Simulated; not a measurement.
Na₂WO₄

Na₂WO₄, 56 atoms, a = 9.11 Å, b = 9.11 Å, c = 9.11 Å, α = 90.00°, β = 90.00°, γ = 90.00°.

Space group Fd-3m.

Computed with DFT PBEsol, scalar-relativistic, plane waves, PAW.

Q: What can the converged valence pseudo-density and electron localisation function tell about the bonding?

A: W–O (1.79 Å): ρ is about 1.6 e/Å³ halfway; the ELF peaks at about 0.75 in the valence shell of O, 0.5 Å from its nucleus, and drops to about 0.30 between the two atoms.
Na–O (2.39 Å): ρ is about 0.14 e/Å³ halfway; the ELF peaks at about 0.85 in the valence shell of O, 0.6 Å from its nucleus, and is about 0.10 at the midpoint; a largely ionic contact.

Q: Does the calculation make it a metal, or give it a gap?

A: It is gapped, with a Kohn–Sham gap of 5.0 eV at the computed k-points, an upper bound to the gap of this method.

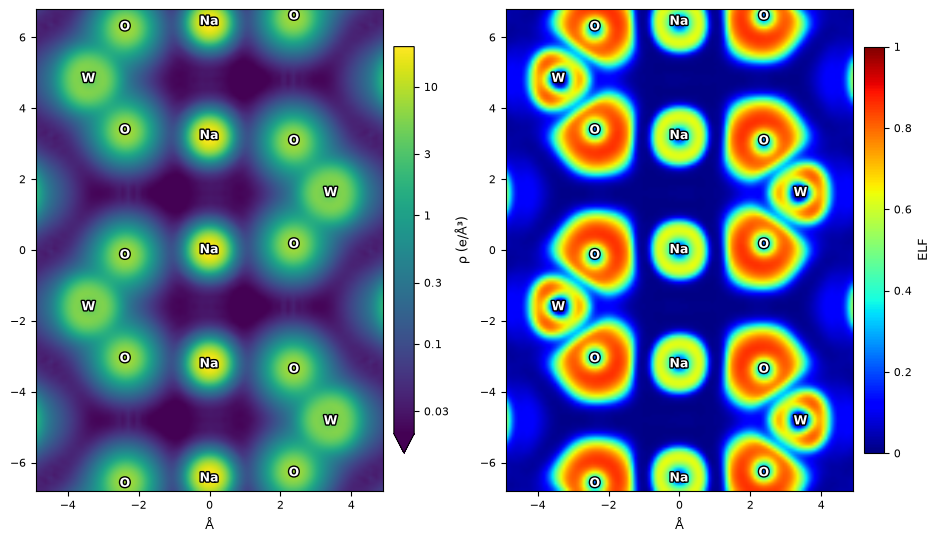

Computed valence pseudo-density and electron localisation function on the (101) plane of the conventional cell, in this order. 

In a PAW calculation such maps are meaningful between the atoms, not at the nuclei.

Cost: the PBEsol cell relaxation behind this (14 atoms in its input) needed 41 s of wall time on 4 threads of Intel Xeon Platinum 8259CL (Skylake/Cascade Lake), with a peak memory of 0.74 GiB. The host was shared, and the program was a development build.
